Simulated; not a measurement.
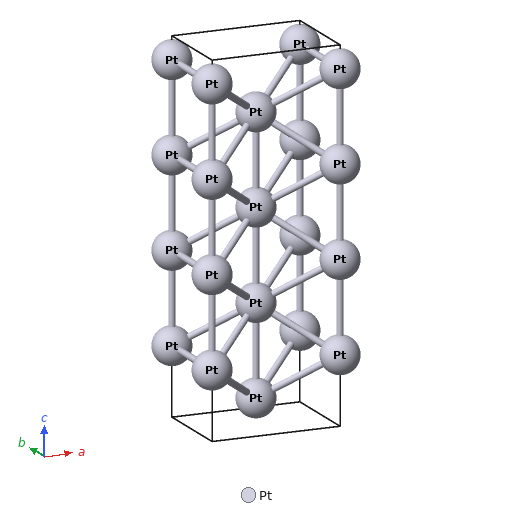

System: Pt, space group Fm-3m (No. 225). The picture shows the cell.

Structure:
```yaml
crystal:
  lattice:
    - [3.91580, 0.00000, 0.00000]
    - [0.00000, 1.95790, -1.95790]
    - [0.00000, 7.83160, 7.83160]
  atoms:
    - { symbol: Pt, position: [0.00000, 0.00000, 0.93750] }
    - { symbol: Pt, position: [0.50000, 0.50000, 0.06250] }
    - { symbol: Pt, position: [0.00000, 0.00000, 0.18750] }
    - { symbol: Pt, position: [0.50000, 0.50000, 0.31250] }
    - { symbol: Pt, position: [0.00000, 0.00000, 0.43750] }
    - { symbol: Pt, position: [0.50000, 0.50000, 0.56250] }
    - { symbol: Pt, position: [0.00000, 0.00000, 0.68750] }
    - { symbol: Pt, position: [0.50000, 0.50000, 0.81250] }
```

How it was computed, with an electronic-structure code: rigid slide of a crystal across a plane by tilting cell vector c, one fault a cell, unrelaxed, by plane-wave density functional theory with PAW datasets, free energies less that of the undisturbed cell; scalar-relativistic. Level: PBE, no spin polarisation.

- wave cutoff: 420 eV
- k mesh: 12×17×5
- occupations: Gaussian
- smearing width: 0.15 eV
- k shift: (0, 0, 0) (mesh steps)
- start: as given
- height of the cut: 0 (fraction of cell vector c)
- slip vector: (1, 0) (multiples of cell vectors a and b)

The points at slip 0.6, 0.7, 0.8 and 0.9 follow from computed ones by symmetry.

Describe the result: the fault energy and shear traction against slip. The slip takes the values 0.0, 0.1, 0.2, 0.3, 0.4, 0.5, 0.6, 0.7, 0.8, 0.9.

The highest fault energy among the points, the barrier to rigid slip along this vector, is 16200 mJ/m² at slip 0.5; no local minimum, hence no metastable fault, shows among the points. The shear traction goes from 0 GPa at slip 0.0 to −36 GPa at 0.9, not monotonically, with a high of 147 GPa at 0.3 and a low of −147 GPa at 0.7. The spacing at cut is 1.38 Å.

| slip (fraction of the slip vector) | fault energy (mJ/m²) | shear traction (GPa) |
| --- | --- | --- |
| 0.0 | 0.0 | 0 |
| 0.1 | 658.9 | 36 |
| 0.2 | 3187.2 | 96 |
| 0.3 | 8099.8 | 147 |
| 0.4 | 13617.7 | 119 |
| 0.5 | 16161.0 | 0 |
| 0.6 | 13617.7 | −119 |
| 0.7 | 8099.8 | −147 |
| 0.8 | 3187.2 | −96 |
| 0.9 | 658.9 | −36 |

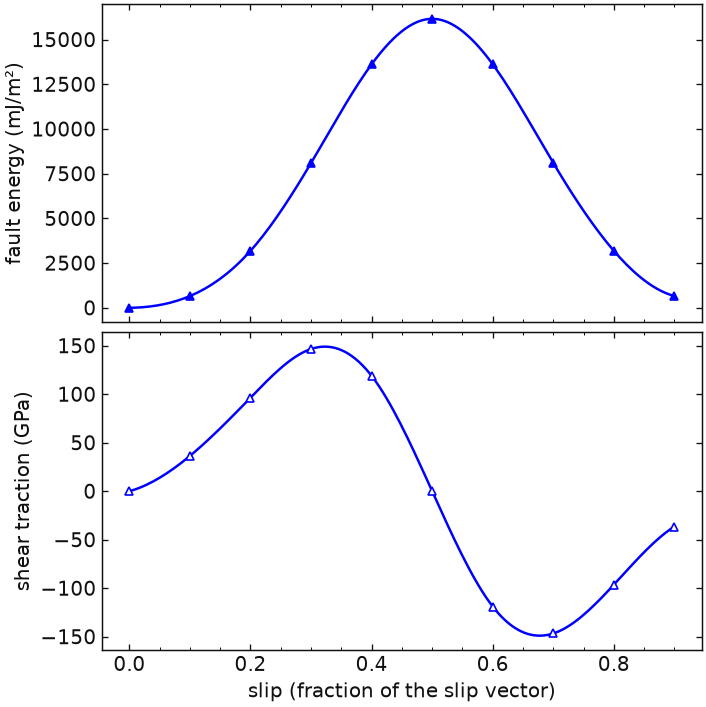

Limits of the calculation: reference crystal is not relaxed.

Run times: 6 of the runs behind this (PBE single point; inputs of 8 atoms) needed 27 to 44 s of wall time each (median 32 s), on 2 threads of Intel Xeon 6975P-C (Granite Rapids). Launch command: `dft run input.yaml --threads 2 --pin off --max-ram 5120MiB --backend cpu --events-out ev --progress --plain --runs-dir out`. The hosts were shared, and the program was a development build.
